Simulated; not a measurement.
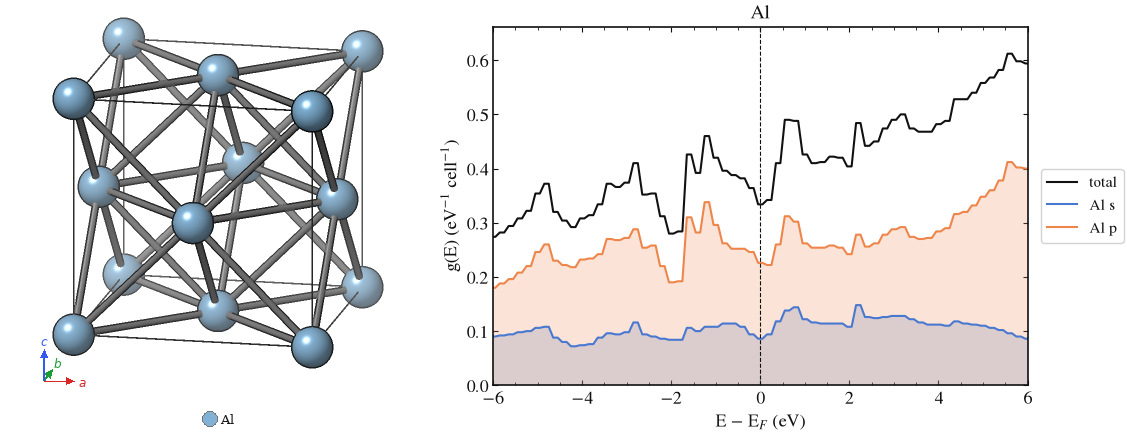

Density of states, beside the structure. Energies are counted from the Fermi level. The partial curves are projected on atomic shells.

The material is fcc Al, space group Fm-3m, 1 atom in the primitive cell; cubic a = 4.050 Å.

revPBE with D4 dispersion, all-electron LAPW, collinear spin, ferromagnetic start that ends with little or no moment, no spin-orbit coupling, 11×11×11 k mesh in the self-consistent step, Fermi-Dirac smearing of 0.05 eV.

Q: What is the density of states at the Fermi level?

A: It is a metal. The density of states at the Fermi level is about 0.34 per eV and cell (mean within 0.25 eV).

Q: Which states dominate at the Fermi level?

A: By projected weight, the states within 0.3 eV of the Fermi level are Al p (72 %) and Al s (28 %).

The density of states comes from the program's own step for it, whose mesh and broadening can differ from those of the self-consistent step. The cell is at −5 GPa in this functional.

The run behind this took 7.5 s (wall time) on one thread of Intel Xeon Platinum 8375C (Ice Lake), with a peak memory of 0.26 GiB. Command: `dft run input.yaml --threads 1 --pin off --max-ram 2560MiB --backend cpu --events-out ev --progress --plain --runs-dir out`. The host was shared, and the program was a development build.
